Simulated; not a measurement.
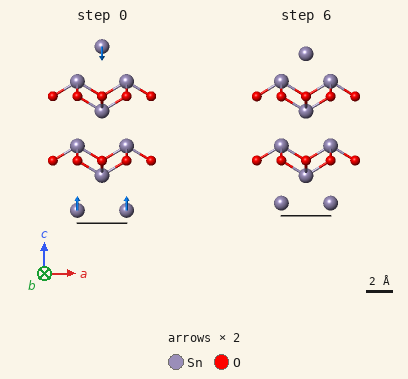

The structure of a slab of composition Sn₃O₂ (cut from the P4/nmm phase) before (left) and after (right) a relaxation, at one scale. The blue arrows give the displacements, magnified 2 times.

A ball-and-stick model of the 1 × 2 repeat of the cell, outlined in the plane, without the vacuum, seen along the b axis.

Case: (0 0 1) slab, atoms relaxed. The slab is the (0 0 1) face of SnO.

Level of theory: DFT PBE, scalar-relativistic, plane waves, PAW. Settings: plane-wave cutoff 420 eV; k-point mesh 9 × 9 × 1; occupations gaussian; smearing width 0.05 eV; no spin polarisation; dipole correction; atoms relaxed in a fixed cell; force threshold 0.02 eV/Å; at most 60 steps.

> Describe what moved and what it gained.

The largest moves relative to the structure's centre, 0.57 Å, are those of Sn atoms. By element the largest moves are Sn 0.57 Å, O 0.02 Å. The lattice vectors keep their values. Some distances before and after: O–Sn 2.255 → 2.274 Å. Over 5 accepted moves (6 points after the start) the energy falls by 0.319 eV per cell of the calculation. Largest force component: 0.69 eV/Å at the start, 0.0045 eV/Å at the end. 1 step only repeated the SCF at the same geometry.

The PBE relaxation behind this (10 atoms in its input) needed 4.4 min on one thread of Intel Xeon Platinum 8259CL (Skylake/Cascade Lake), with a peak memory of 0.81 GiB. Launch command: `dft run input.yaml --threads 1 --pin off --max-ram 2560MiB --backend cpu --events-out ev --progress --plain --runs-dir out`. The host was shared, so the time is rough. The program was a development build.
